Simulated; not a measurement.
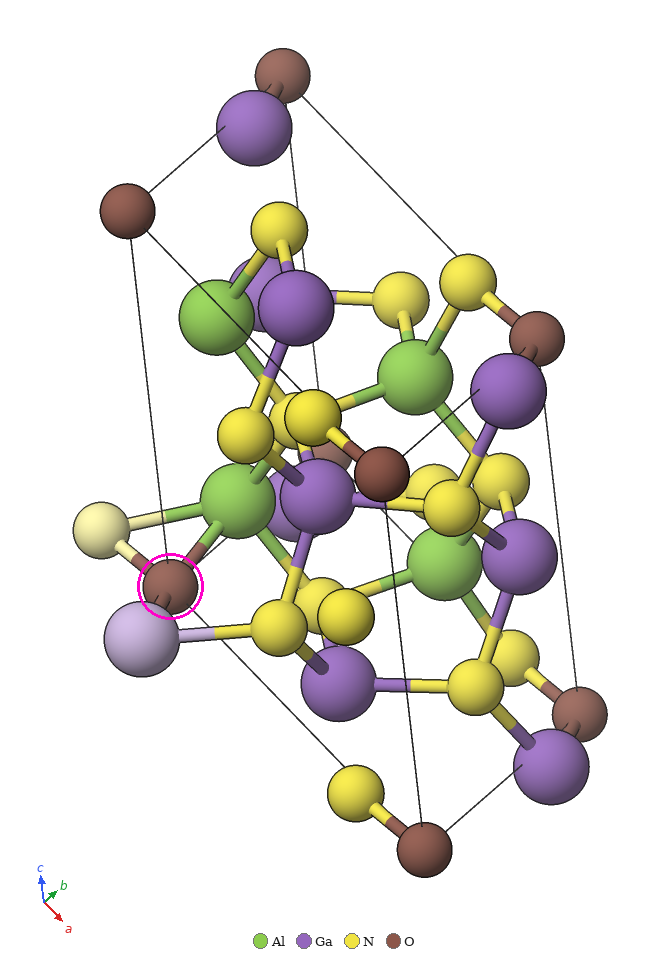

View slightly off an axis, drawn as a ball-and-stick model. The frame is the simulation cell; atoms at its boundary are shown with their periodic copies. The neighbours of the ringed atom that lie outside the box are added in fainter colours.

Cell dimensions are a = 6.042 Å, b = 6.042 Å, c = 6.344 Å, α = 105.22°, β = 105.22°, γ = 116.66°.

The composition is Al₄Ga₄N₈O.

**Describe the bonded network.**

The bonds build a three-dimensional framework.

**Look at the ringed atom: what is it and what does it bond to?**

It is the only oxygen atom in the cell, bonded to one Al, one Ga and one N (about 1.8 Å to Al, 1.8 Å to Ga, 1.5 Å to N).

Origin of the cell: a structure listed in the Materials Project, repeated into a supercell with a point defect put in. Later steps of the study changed the cell or its atoms. The program was used for an electronic-structure calculation on it.

A run of the PBE path search behind this (17 atoms in its input) took 18 s of wall time on 4 threads of AMD EPYC 9R45 (Zen 5), with a peak memory of 0.93 GiB. The host was shared with other jobs. The program was a development build.
